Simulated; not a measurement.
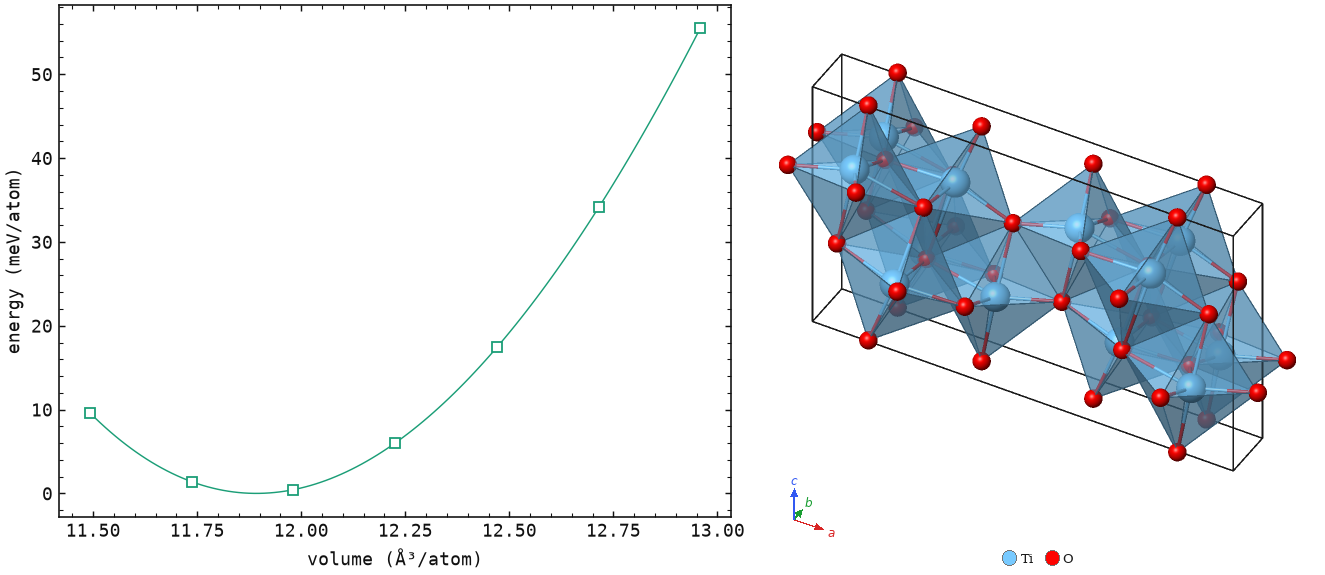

The figure shows the energy against volume for TiO₂, space group C2/m (No. 12). The conventional cell is drawn beside the plot.

The given structure:
```
Ti O
1.0
     6.15358   -1.88347    0.00000
     6.15358    1.88347    0.00000
    -1.92833    0.00000    6.32897
Ti O
4 8
Direct
  0.90007 0.90007 0.28960
  0.19529 0.19529 0.28376
  0.09993 0.09993 0.71040
  0.80471 0.80471 0.71624
  0.36193 0.36193 0.29340
  0.26349 0.26349 0.65250
  0.86719 0.86719 0.99529
  0.73651 0.73651 0.34750
  0.94165 0.94165 0.63002
  0.13281 0.13281 0.00471
  0.63807 0.63807 0.70660
  0.05835 0.05835 0.36998
```

How it was computed, with an electronic-structure code: plane-wave DFT, no spin polarisation; energies at scaled volumes of the given cell, shape and fractions fixed, counted from the fit's minimum, third-order Birch-Murnaghan fit. Level: r2SCAN.

```json
{"setting": "k mesh", "value": "8×8×4"}
{"setting": "occupations", "value": "Fermi–Dirac"}
{"setting": "smearing width", "value": "0.05 eV"}
{"setting": "potentials", "value": "built-in PAW"}
{"setting": "wave cutoff", "value": "500 eV"}
{"setting": "density cutoff", "value": "2000 eV"}
```

This calculation gives: equilibrium volume 11.89 Å³/atom and bulk modulus 216 GPa.

Now the level changes from r2SCAN to SVWN5. The second calculation uses wave cutoff 420.0 eV. Predict the effect.

The equilibrium volume falls from 11.89 to 11.51 Å³/atom (−3.2 %) and the bulk modulus rises from 216 to 225 GPa (+4.2 %).

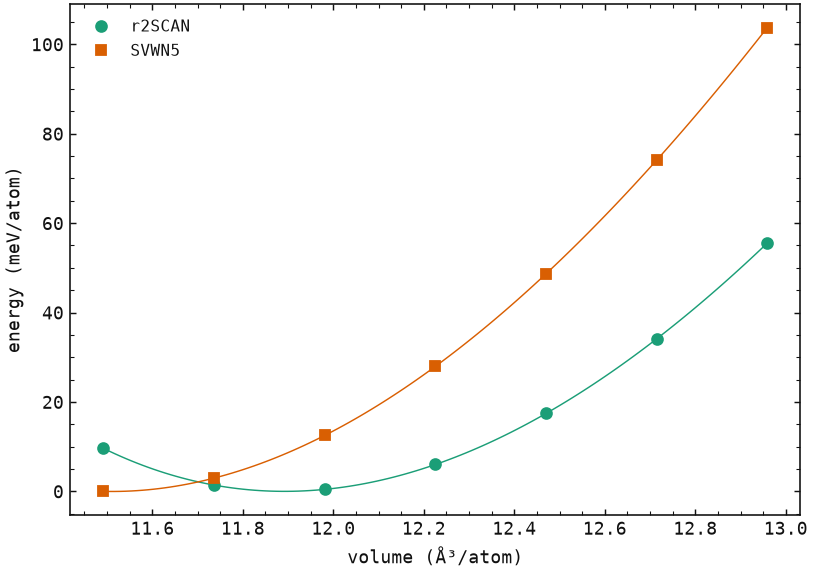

The two results together.

For r2SCAN, limits of the calculation: shape and atomic fractions are frozen while scaling, which makes layered, chain and framework solids too stiff.

For SVWN5, limits of the calculation: the fit and the printed pressures don't fully agree, or the minimum lies near the end of the range; shape and atomic fractions are frozen while scaling, which makes layered, chain and framework solids too stiff.

V0 and the bulk modulus come from third-order Birch–Murnaghan fits.

Wall time of the runs with 12 atoms in the input: SVWN5 single point (7 runs), 15 to 19 s each; r2SCAN single point (7 runs), 30 to 42 s each; SVWN5 equation of state, 1.8 min; r2SCAN equation of state, 4 min. They ran on 2 threads of AMD EPYC 7B13 (Zen 3). The times give a sense of scale, and aren't a controlled comparison. The hosts were shared, and the program was a development build.
